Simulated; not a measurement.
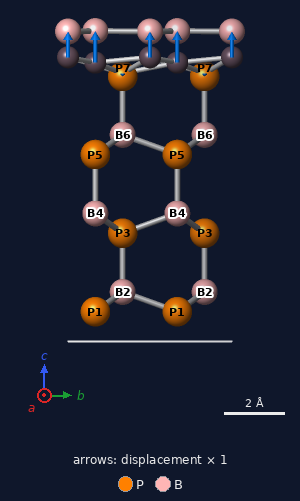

A constrained relaxation of a slab of composition B$_{5}$P$_{4}$ (cut from the P6_3mc phase). The starting structure is drawn faded, the final one solid; blue arrows show the displacements, at their true length.

Style: ball-and-stick. Shown: the 2 × 2 repeat of the cell, outlined in the plane, without the vacuum, along the a axis.

Case: B put at a hollow B-P site. The slab is the (0 0 1) face of BP with B on it. 4 atoms are held fixed.

These are results of an electronic-structure code, DFT PBEsol, scalar-relativistic, plane waves, PAW, not measurements. Set-up: plane-wave cutoff 420 eV; k-point mesh 9 × 9 × 1; occupations gaussian; smearing width 0.05 eV; collinear spin; dipole correction; atoms relaxed in a fixed cell; force threshold 0.03 eV/Å; at most 70 steps.

Atoms of which element are displaced furthest, and by how much?

Answer. Boron: up to 1.06 Å, against 0.10 Å for phosphorus.

What did the optimiser do to the structure, and how much energy did it gain?

Answer. The energy falls by 1.336 eV per cell of the calculation in 11 geometry steps. The largest force component left free by the constraints goes from 4.1 to 0.0018 eV/Å. The atom that moves furthest is a B atom (1.06 Å along the normal (+c)). By element the largest moves are B 1.06 Å, P 0.10 Å. The lattice vectors keep their values. Some distances before and after: B–P 1.871 → 2.386 Å, B–P 1.914 → 2.377 Å, B–P 2.094 → 1.962 Å, B–P 1.942 → 1.951 Å. The program noted that the starting moments weren't kept. The run may lie on a higher electronic state than the lowest, so the end point isn't shown to be the ground-state structure.

Limits of the set-up: the periodic images lie only 3.2 Å apart, so the values are limited by the cell's size.

Cost: the PBEsol relaxation behind this (9 atoms in its input) took 5.1 min of wall time on one thread of Intel Xeon Platinum 8488C (Sapphire Rapids), with a peak memory of 0.69 GiB. Launch command: `dft run input.yaml --threads 1 --pin off --max-ram 2560MiB --backend cpu --events-out ev --progress --plain --runs-dir out`. The host was shared, so the time is rough. The program was a development build.
